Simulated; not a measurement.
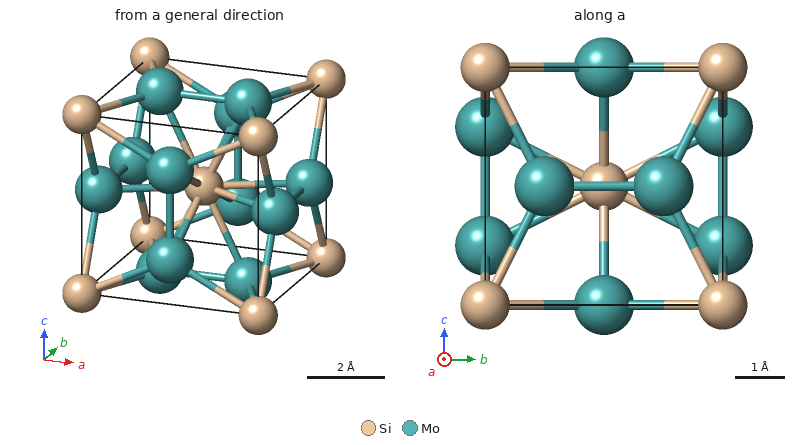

We look at a ball-and-stick model of the crystal from a general direction and along the a axis. Lines trace the edges of the conventional unit cell.

### Find the formula by counting the atoms in the cell.

SiMo3. The cell holds 2 Si, 6 Mo, counting shared atoms by their share.

### Identify the Bravais lattice.

Primitive cubic.

### What space-group symmetry does the structure have?

Pm-3n (No. 223), with Si on 2a and Mo on 6d.

### Give the prototype.

Cr₃Si (A15) type.

### What lies around Si?

Twelve Mo at about 2.7 Å.

The starting point was a structure as deposited in the Crystallography Open Database. This is the structure after a relaxation with the program, DFT PBE, scalar-relativistic, plane waves, PAW.

Timing: the PBE cell relaxation behind this (8 atoms in its input) took 2.1 min on one thread of Arm Neoverse V1, with a peak memory of 0.45 GiB. The host was shared, so the time is rough. The program was a development build.
